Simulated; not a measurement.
Take the following structure.

```
CELL_PARAMETERS angstrom
-1.78726 -0.59627 1.94137
4.17253 -0.59627 1.94345
0.00000 5.95979 -0.00088
ATOMIC_POSITIONS crystal
Rh 0.00000 0.00000 0.00000
Rh 0.80000 0.20000 0.40000
Rh 0.60000 0.40000 0.80000
Rh 0.40000 0.60000 0.20000
Rh 0.20000 0.80000 0.60000
```

### Give a crystallographic description of this input.

The element is rhodium. Strictly the space group is I4/mmm (No. 139, within 0.01 Å). It is a distorted form of a face-centred cubic structure, space group Fm-3m (No. 225) within 0.25 Å: face-centred cubic (Cu type). The cell holds five atoms. The neighbours of Rh are twelve Rh in a cuboctahedral arrangement at 2.67 to 2.71 Å. The bonds build a three-dimensional framework.

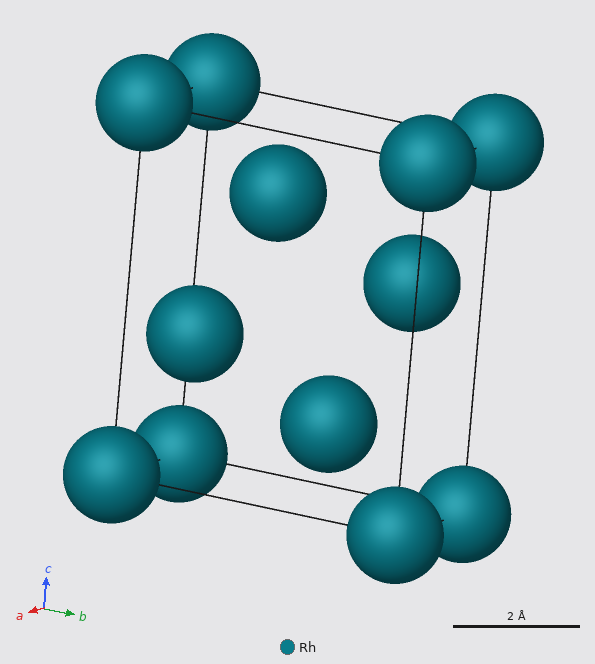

Spheres-only model, viewed slightly off an axis. The wireframe shows the unit cell. Colours: rhodium blue.

The structure was taken from a structure based on an entry of the Materials Project. The cell was then strained or its atoms displaced on purpose. It was the input of a calculation with the program.

At this level of theory the cell isn't at rest (compressed, at 5 GPa), so its distances can differ from those at equilibrium, the more so the softer the solid.

Run time: the PBE single point behind this (5 atoms in its input) needed 7.1 s of wall time on 8 threads of Arm Neoverse V1, with a peak memory of 0.98 GiB. Launch command: `dft run input.yaml --threads 8 --pin off --max-ram 20480MiB --backend cpu --events-out ev --progress --plain --runs-dir out`. The host was shared, and the program was a development build.
